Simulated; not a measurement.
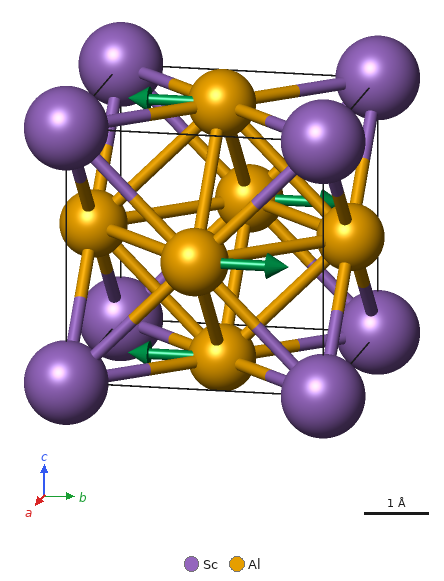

One vibrational mode of a crystal of ScAl3 at the zone centre. The green arrows are the displacements of the atoms (eigenvector over the root of the mass), of arbitrary overall length and sign. A ball-and-stick model of the cell of the calculation, seen slightly off an axis.

All numbers below come from DFT PBE, scalar-relativistic, plane waves, PAW. (plane-wave cutoff 420 eV; k-point mesh 12 × 12 × 12; occupations fermi dirac; smearing width 0.15 eV; no spin polarisation)

The frequencies depend somewhat on the k-mesh and the smearing.

Give the symmetry, activity and frequency of this mode.

Answer. This is the T₂u mode (triply degenerate; one member of the set is drawn) at 7.53 THz, optical level 2 of 3, counted from below, silent by symmetry (neither infrared- nor Raman-active). The Sc atoms stay at rest; atoms of one kind move against one another, with no net shift of their sublattice.

Run time: the PBE phonon run behind this took 23 min of wall time on one thread of Intel Xeon at 2.5 GHz (Skylake/Cascade Lake), with a peak memory of 1.1 GiB. The host was shared with other jobs. The program was a development build.
